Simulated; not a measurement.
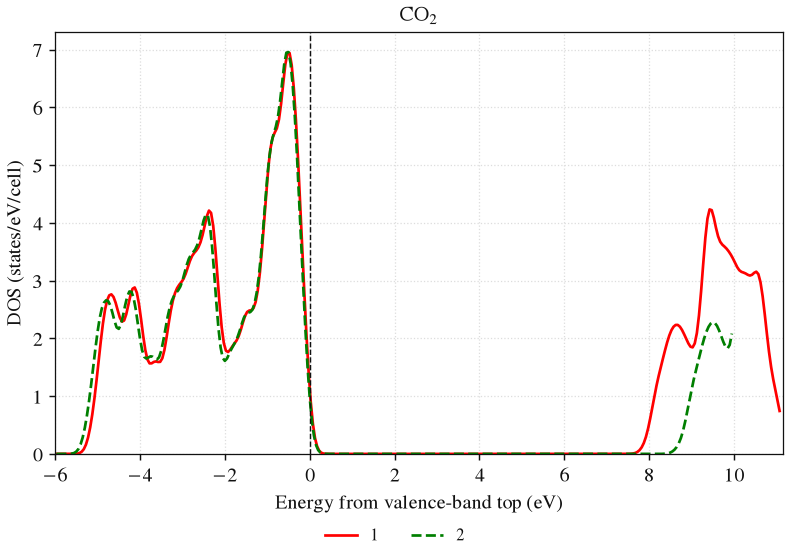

Total densities of states of CO2, space group I-42d, 6 atoms in the cell, by two methods on the same cell. The curves are built from the levels of the k mesh with Gaussians 0.3 eV wide, which also blur the band edges. Each is counted from its own valence-band top.

> Which curve is which? The methods: r2SCAN, PBE.

1 is PBE; 2 is r2SCAN. PBE gives a gap of 7.81 eV and r2SCAN gives a gap of 8.59 eV.

Settings. PBE: DFT, PBE, plane waves, PAW, no spin polarisation, 10×10×10 k mesh, 420 eV cutoff. r2SCAN: DFT, r2SCAN, plane waves, PAW, no spin polarisation, 10×10×10 k mesh, 500 eV cutoff.

Run times: of two timed runs behind this (inputs of 6 atoms), the shorter took 3 s of wall time and the longer 5.9 s, on 4 threads of Arm Neoverse V2. The hosts were shared with other jobs. The program was a development build.
